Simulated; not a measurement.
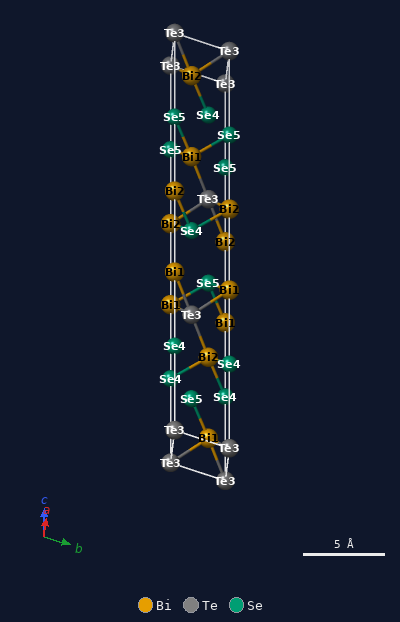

Fig. 1: The input geometry of the first run (ball-and-stick view of the cell 3 times as large as that of the calculation, set on its symmetry axes, seen at an oblique angle; atoms are numbered from 1 in the order of the input). An atom can appear more than once, as a periodic image.

## What a change does: single-point calculation on Bi₂TeSe₂

System: Bi₂TeSe₂ (5 atoms in the cell).
Method of the first run: DFT PBEsol, scalar-relativistic, plane waves, PAW, no spin polarisation.

The structure derives from an entry of the Crystallography Open Database. Text and figures count atoms from 1; the logs count them from 0 in places.

The input, the first run:
```yaml
crystal:
  lattice:
    - [2.0287562046, 1.1713029409, 9.4209601]
    - [-2.0287562046, 1.1713029409, 9.4209601]
    - [0.0, -2.3426058817, 9.4209601]
  atoms:
    - { symbol: Bi, position: [0.39806, 0.39806, 0.39806] }
    - { symbol: Bi, position: [0.60194, 0.60194, 0.60194] }
    - { symbol: Te, position: [0.0, 0.0, 0.0] }
    - { symbol: Se, position: [0.2116, 0.2116, 0.2116] }
    - { symbol: Se, position: [0.7884, 0.7884, 0.7884] }
basis:
  ecutwfc: 420
kpoints:
  mp_grid: { grid: [12, 12, 12] }
hamiltonian:
  xc: pbesol
scf:
  occupations: { method: gaussian, width: 0.05 }
output:
  forces: true
  stress: true
  eigenvalues: true
```

Launched with:
```bash
dft run input.yaml --threads 1 --pin off --max-ram 2560MiB --backend cpu --events-out ev --progress --plain --runs-dir out
```

Hardware: 1 thread of Arm Neoverse V1, 24 GiB of memory available, shared host.

Output, shortened to warnings, some set-up lines, iterations and results (the first run):
```
Basis set: ecut = 420 eV, 2623 PW (Γ), FFT grids on a1−a3, a2−a3, a3, exchange–correlation on 60×60×144 points (8 copies of the dense FFT grid, shifted against one another)
Symmetry: 12 space group operations
k-points: 189 of 1728
Initial density: superposition of atomic densities (neutral atoms: chi_scale 0, normalization atom), corrected by the library's trained network
[...]
SCF iter   1: F=—  HF=-42234.652123 eV  |F-HF|=—  |Δ(HF+E_count)|=         —  Δρ=2.38e-3  dr2=1.24e-2  ethr=1.77e-3  ⟨swp⟩=9.1  Hψ=39317  notcnv=0  defer=42
SCF iter   2: F=—  HF=-42234.647164 eV  |F-HF|=—  |Δ(HF+E_count)|=   4.96e-3  Δρ=1.25e-3  dr2=2.45e-3  ethr=1.59e-5  ⟨swp⟩=2.4  Hψ=16685  notcnv=0  defer=210
SCF iter   3: F=—  HF=-42234.646945 eV  |F-HF|=—  |Δ(HF+E_count)|=   2.19e-4  Δρ=4.01e-4  dr2=4.12e-4  ethr=3.15e-6  ⟨swp⟩=2.0  Hψ=13986  notcnv=0  defer=63
SCF iter   4: F=—  HF=-42234.646949 eV  |F-HF|=—  |Δ(HF+E_count)|=   4.37e-6  Δρ=1.88e-4  dr2=1.25e-4  ethr=5.29e-7  ⟨swp⟩=2.0  Hψ=9868  notcnv=0  defer=63
SCF iter   5: F=—  HF=-42234.646960 eV  |F-HF|=—  |Δ(HF+E_count)|=   1.13e-5  Δρ=8.32e-5  dr2=1.63e-5  ethr=1.61e-7  ⟨swp⟩=2.0  Hψ=9761  notcnv=0  defer=63
SCF iter   6: F=—  HF=-42234.646979 eV  |F-HF|=—  |Δ(HF+E_count)|=   1.85e-5  Δρ=2.52e-5  dr2=1.38e-6  ethr=2.09e-8  ⟨swp⟩=2.0  Hψ=10161  notcnv=0  defer=63
SCF iter   7: F=-42234.646980 eV  HF=-42234.646980 eV  |F-HF|=6.16e-8  |Δ(HF+E_count)|=   1.37e-6  Δρ=6.23e-6  dr2=6.41e-8  ethr=1.28e-10  ⟨swp⟩=7.7  Hψ=43524  notcnv=0
SCF 1 converged in 7 iterations: F = -42234.646980 eV  dr2 = 6.41e-8
SCF converged after 7 iterations
Free energy (F): -42234.646980 eV
Harris-Foulkes:  -42234.646980 eV  (|F-HF|=6.16e-8)
Internal energy: -42234.646980 eV  (E = F + TS)
E sigma→0 (E₀):  -42234.646980 eV
Fermi energy:    11.047402 eV
--- Per-component energies (eV) ---
  E_band       = -1110.031152
  E_kinetic    = 1030.497172
  E_local      = -8773.114671  (includes V_loc(G=0)·N_el)
  E_nonlocal   = -364.562162
  E_hartree    = 4055.944984
  E_xc         = -636.487876
  E_vxc        = -596.050053  (∫ρ·V_xc dr)
  E_paw        = -29338.848650  (= ΣΔE_a)
  E_vpaw       = -518.690503  (= ΣTr[D̂ρ^β])
  E_aug_tail   = -0.002263  (compensation charges beyond the density's cutoff)
  E_ewald      = -8210.644735
  E_core_change = 2.571221  (= ΣΔE_core)
  E_smearing   = -0.000000  (= −TS)
  E_closure    = -0.000000  (closes the sum)
  Σ components = -42234.646980   (vs F -42234.646980, Δ=0.00e0)
--- Forces (eV/Å), atoms counted from 1 ---
  atom   1  Bi     0.00000000     0.00000000     1.99585201
  atom   2  Bi     0.00000000    -0.00000000    -1.99585201
  atom   3  Te    -0.00000000     0.00000000     0.00000000
  atom   4  Se     0.00000000    -0.00000000    -0.08887218
  atom   5  Se     0.00000000     0.00000000     0.08887218
  max |Σ_I F_I| component: 6.66e-16 eV/Å
--- Stress (GPa, compression-positive) ---
        9.145771       0.000000       0.000000
        0.000000       9.145771       0.000000
        0.000000       0.000000       9.782677
  P = ⅓ Tr σ = 9.3581 GPa (93.581 kbar)
```

For the second run the input was changed thus:
```diff
-    - [2.0287562046, 1.1713029409, 9.4209601]
-    - [-2.0287562046, 1.1713029409, 9.4209601]
-    - [0.0, -2.3426058817, 9.4209601]
+    - [2.1542462791, 1.2437546692, 9.4209601]
+    - [-2.1542462791, 1.2437546692, 9.4209601]
+    - [0.0, -2.4875093383, 9.4209601]
```

What does this change do to the results?

With the same functional and potentials, the second run lies 81.3 meV per atom lower. The gap on the mesh goes from 0.36 to 0.27 eV. The pressure goes from 9.36 to 0.11 GPa. The largest force goes from 1.996 to 1.689 eV/Å. The volume per atom goes from 26.86 to 30.29 Å³. The number of SCF iterations is the same. The plane waves at Γ go from 2623 to 2929.

Output, shortened to warnings, some set-up lines, iterations and results (the second run):
```
Basis set: ecut = 420 eV, 2929 PW (Γ), FFT grids on a1−a3, a2−a3, a3, exchange–correlation on 60×60×144 points (8 copies of the dense FFT grid, shifted against one another)
Symmetry: 12 space group operations
k-points: 189 of 1728
Initial density: superposition of atomic densities (neutral atoms: chi_scale 0, normalization atom), corrected by the library's trained network
[...]
SCF iter   1: F=—  HF=-42235.062591 eV  |F-HF|=—  |Δ(HF+E_count)|=         —  Δρ=2.79e-3  dr2=3.96e-2  ethr=1.77e-3  ⟨swp⟩=8.6  Hψ=37808  notcnv=0  defer=37
SCF iter   2: F=—  HF=-42235.054077 eV  |F-HF|=—  |Δ(HF+E_count)|=   8.51e-3  Δρ=1.29e-3  dr2=6.61e-3  ethr=5.08e-5  ⟨swp⟩=2.5  Hψ=14718  notcnv=0  defer=332
SCF iter   3: F=—  HF=-42235.053274 eV  |F-HF|=—  |Δ(HF+E_count)|=   8.03e-4  Δρ=6.92e-4  dr2=1.00e-3  ethr=8.47e-6  ⟨swp⟩=1.9  Hψ=10169  notcnv=0  defer=144
SCF iter   4: F=—  HF=-42235.053268 eV  |F-HF|=—  |Δ(HF+E_count)|=   6.85e-6  Δρ=2.43e-4  dr2=1.23e-4  ethr=1.29e-6  ⟨swp⟩=2.7  Hψ=12973  notcnv=0  defer=144
SCF iter   5: F=—  HF=-42235.053298 eV  |F-HF|=—  |Δ(HF+E_count)|=   3.07e-5  Δρ=7.36e-5  dr2=1.26e-5  ethr=1.58e-7  ⟨swp⟩=2.0  Hψ=10273  notcnv=0  defer=144
SCF iter   6: F=—  HF=-42235.053310 eV  |F-HF|=—  |Δ(HF+E_count)|=   1.17e-5  Δρ=1.69e-5  dr2=7.15e-7  ethr=1.61e-8  ⟨swp⟩=2.0  Hψ=11347  notcnv=0  defer=144
SCF iter   7: F=-42235.053311 eV  HF=-42235.053311 eV  |F-HF|=2.82e-8  |Δ(HF+E_count)|=   1.01e-6  Δρ=4.15e-6  dr2=3.65e-8  ethr=1.28e-10  ⟨swp⟩=8.7  Hψ=42074  notcnv=0
SCF 1 converged in 7 iterations: F = -42235.053311 eV  dr2 = 3.65e-8
SCF converged after 7 iterations
Free energy (F): -42235.053311 eV
Harris-Foulkes:  -42235.053311 eV  (|F-HF|=2.82e-8)
Internal energy: -42235.053311 eV  (E = F + TS)
E sigma→0 (E₀):  -42235.053311 eV
Entropy (-TS):   -0.000000 eV (-0.000 meV/atom)
Fermi energy:    8.773337 eV
--- Per-component energies (eV) ---
  E_band       = -1240.798780
  E_kinetic    = 1020.020987
  E_local      = -9267.292172  (includes V_loc(G=0)·N_el)
  E_nonlocal   = -365.019616
  E_hartree    = 4240.419395
  E_xc         = -631.199990
  E_vxc        = -589.108873  (∫ρ·V_xc dr)
  E_paw        = -29339.440681  (= ΣΔE_a)
  E_vpaw       = -520.242273  (= ΣTr[D̂ρ^β])
  E_aug_tail   = -0.002347  (compensation charges beyond the density's cutoff)
  E_ewald      = -7895.110109
  E_core_change = 2.571221  (= ΣΔE_core)
  E_smearing   = -0.000000  (= −TS)
  E_closure    = 0.000000  (closes the sum)
  Σ components = -42235.053311   (vs F -42235.053311, Δ=0.00e0)
--- Forces (eV/Å), atoms counted from 1 ---
  atom   1  Bi     0.00000000     0.00000000     1.68858686
  atom   2  Bi    -0.00000000    -0.00000000    -1.68858686
  atom   3  Te    -0.00000000     0.00000000     0.00000000
  atom   4  Se     0.00000000     0.00000000     0.55154683
  atom   5  Se    -0.00000000    -0.00000000    -0.55154683
  max |Σ_I F_I| component: 2.22e-16 eV/Å
--- Stress (GPa, compression-positive) ---
       -0.607132       0.000000       0.000000
        0.000000      -0.607132       0.000000
        0.000000       0.000000       1.545603
  P = ⅓ Tr σ = 0.1104 GPa (1.104 kbar)
```

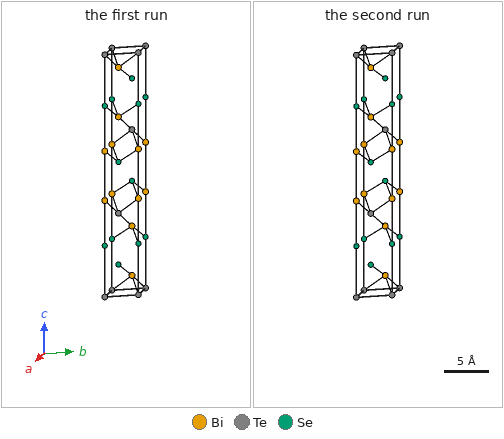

Fig. 2: The two input geometries at one scale (ball-and-stick view of the cell 3 times as large as that of the calculation, set on its symmetry axes, seen slightly off an axis). No atom moves by more than 0.005 Å relative to the cell. The volume changes by +12.8 %, with a = b 4.058 → 4.308 Å (+6.2 %), c stays at 28.263 Å. Among the contacts that change: Bi–Se 2.843 → 2.964 Å, Bi–Te 2.972 → 3.088 Å.

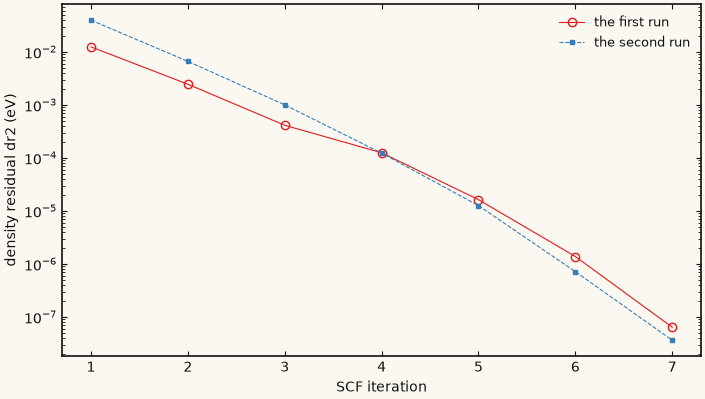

Fig. 3: Convergence of the two runs: density residual dr2 against the SCF iteration. The first run takes 7 iterations in all, and the second run takes 7.

The two runs side by side:

| quantity | the first run | the second run |
| --- | --- | --- |
| outcome | converged | converged |
| free energy per atom (eV) | −8446.9294 | −8447.0107 |
| gap on the mesh (eV) | 0.36 | 0.27 |
| pressure (GPa) | 9.36 | 0.11 |
| volume per atom (Å³) | 26.86 | 30.29 |
| largest force (eV/Å) | 1.996 | 1.689 |
| SCF iterations | 7 | 7 |
| irreducible k-points | 189 | 189 |
| plane waves at Γ | 2623 | 2929 |
| wall time (shared host) | 76 s | 86 s |

For both runs: Spin–orbit coupling is left out, which matters for Bi. For the first run: The cell is under a pressure of 9.4 GPa at this level, so it is not at its volume of zero pressure.
